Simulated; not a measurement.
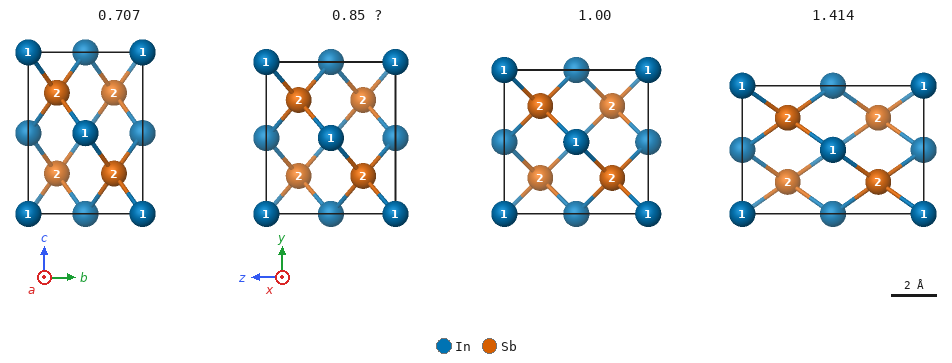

A scan of a crystal of InSb (F-43m): the ratio of the cell's length along z to its lengths across, counted as 1 for the reference, is changed at fixed volume (a tetragonal or Bain path), with the atoms kept at their fractional coordinates. x, y and z are the Cartesian axes of the input. The picture is a ball-and-stick view of the conventional cell (4 times the calculation's cell), seen along the a axis. Lengths and directions refer to the drawn axes.

Theory: DFT PBEsol, scalar-relativistic, plane waves, PAW. Settings: plane-wave cutoff 420 eV; k-point mesh 14 × 14 × 14; occupations gaussian; smearing width 0.15 eV; no spin polarisation. Energies (free energies at the smearing named) are counted from the cell as listed in its source, which wasn't relaxed.

```csv
axial ratio over its reference value,energy change (meV/atom)
0.707,132.8
0.780,81.7
0.850,?
0.920,12.0
1.000,0.0
1.200,78.8
1.300,167.2
1.414,276.5
```

Question: Fill in the missing row.

Answer: A straight line between the two neighbours gives 46.9 meV/atom. A cubic through the four nearest rows (0.707, 0.780, 0.920, 1.000) gives, with Lagrange weights, (−0.1613)(132.8) + (0.6678)(81.7) + (0.6294)(12.0) + (−0.1359)(0.0) = 40.7 meV/atom. The calculation gives 40.4 meV/atom, so the cubic is 0.3 meV/atom too high and the straight line 6.5 meV/atom too high, as the curve bends upwards here.

The whole profile:

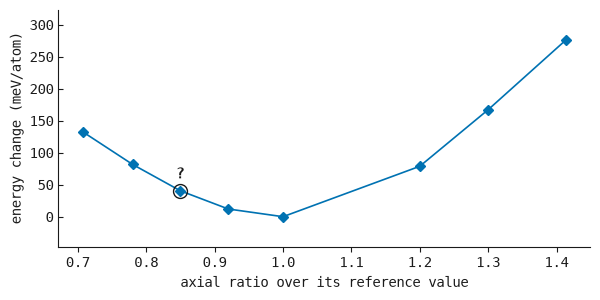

Run times: 8 of the runs behind this (PBEsol single point; inputs of 2 atoms) took 37 s to 1.8 min of wall time each (median 85 s), on one thread of AMD EPYC (Zen 3). Launch command: `dft run input.yaml --threads 1 --pin off --max-ram 2560MiB --backend cpu --events-out ev --progress --plain --runs-dir out`. The hosts were shared, and the program was a development build.
